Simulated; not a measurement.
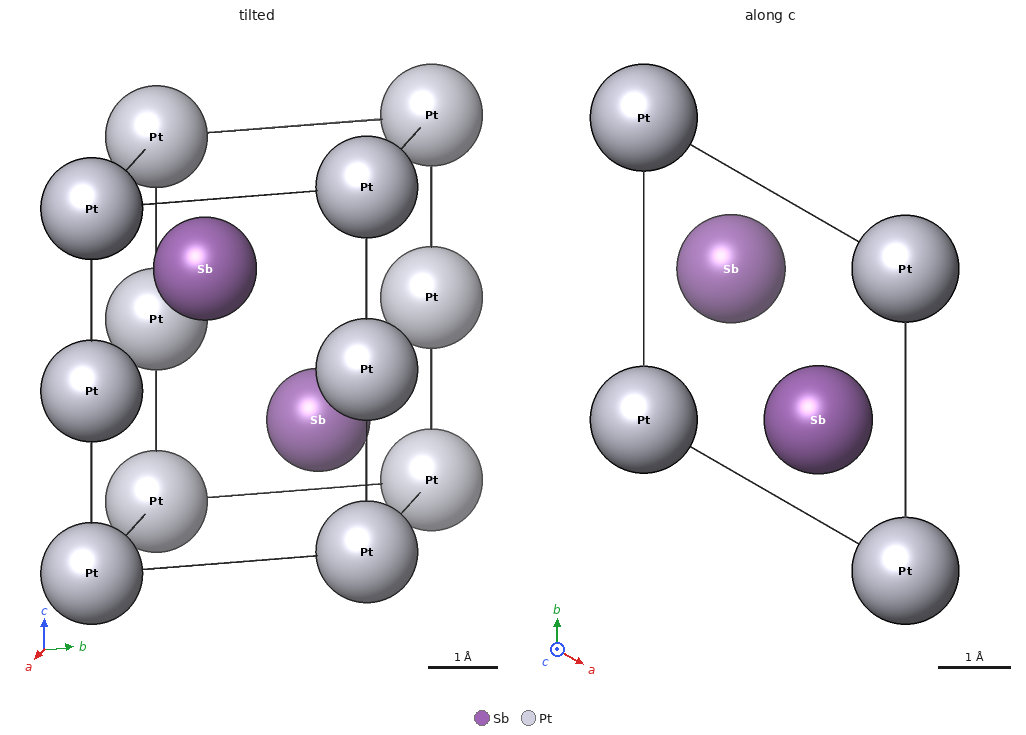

Crystal structure, spheres-only style, seen slightly off an axis and along the c axis. Thin lines show the conventional unit cell, with boundary atoms drawn in all their periodic places. Cell: a = 4.23 Å, b = 4.23 Å, c = 5.55 Å, α = 90.00°, β = 90.00°, γ = 120.00°.

The cell started as a structure as deposited in the Crystallography Open Database. Earlier steps of the study may have refined or changed the cell and positions. It was the input of a calculation with the program.

Q: Notes on the structure:

A: The material is SbPt. The lattice is primitive hexagonal and the space group P6_3/mmc (No. 194). Type of structure: nickel arsenide (NiAs) type. It has 4 atoms to the cell (2 Sb, 2 Pt). Each Sb has six Pt at about 2.8 Å. About every Pt there are six Sb and two Pt in a distorted cubic arrangement (about 2.8 Å to Sb, 2.8 Å to Pt).

Run with DFT PBE, scalar-relativistic, plane waves, PAW and these settings: a basis cut at 420 eV, k-point mesh 12×12×8, Gaussian smearing of 0.1 eV, no spin polarisation.

Q: Predict the gap.

A: A metal: bands cross the Fermi level.

Q: What charge does Bader's analysis assign to each element?

A: Sb +0.69 e; Pt -0.69 e.

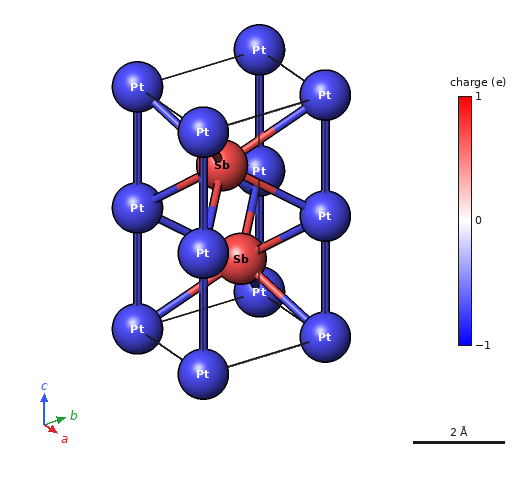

The atoms coloured by those charges. The run's cell of 4 atoms is drawn.

Q: Are forces and stress small enough to call this relaxed?

A: Yes. All forces vanish to within 0.01 eV/Å. The pressure is 0.0 GPa, close to zero.

The PBE single point behind this (4 atoms in its input) needed 65 s on one thread of Intel Xeon Platinum 8488C (Sapphire Rapids). Command: `dft run input.yaml --threads 1 --pin off --max-ram 2560MiB --backend cpu --events-out ev --progress --plain --runs-dir out`. The host was shared, and the program was a development build.
